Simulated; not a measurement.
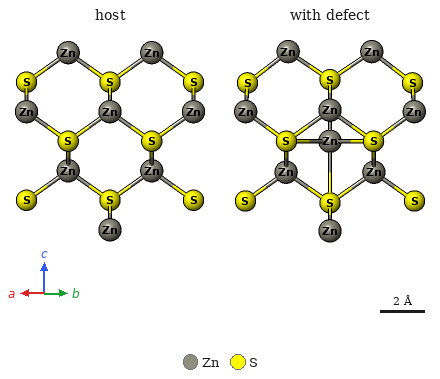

Left: perfect ZnS. Right: the same region with one point defect, after relaxing the atoms in a supercell of 32 sites. A ball-and-stick model of the atoms within 5.4 Å of one point, in a slice 5.0 Å thick across the line of sight, seen along [110].

Computed with DFT PBE, scalar-relativistic, plane waves, PAW. Settings: plane-wave cutoff 420 eV; k-point mesh 2 × 2 × 2; occupations gaussian; smearing width 0.01 eV; mesh shifted by (0.5, 0.5, 0.5); no spin polarisation. The cell is small and the k-mesh coarse, so the numbers are rough. The axes drawn are those of the host's conventional cell.

What kind of defect was made?

Answer. An extra zinc atom is put between the host's atoms (an interstitial).

The charge state of the cell is 0.

What does the relaxation do around it?

Answer. The Zn atom starts with 4 Zn at 2.36 Å, 6 S at 2.72 Å around its place and ends with 4 Zn at 2.48 Å, 6 S at 2.84 Å. Of the host's atoms, a zinc atom moves furthest from its site, by 0.12 Å. Relaxing the atoms from the host's sites lowers the energy by 0.70 eV. At a tolerance of 0.02 Å the relaxed supercell has space group I-43m.

Wall-clock times, where recorded: PBE single point (32 atoms), 16 s; PBE relaxation (33 atoms), 68 s. They ran on 4 threads of Arm Neoverse V1. Launch command: `dft run input.yaml --threads 4 --pin off --max-ram 6144MiB --backend cpu --events-out ev --progress --plain --runs-dir out`. This isn't a like-for-like benchmark. The machines were shared with other jobs. The program was a development build.
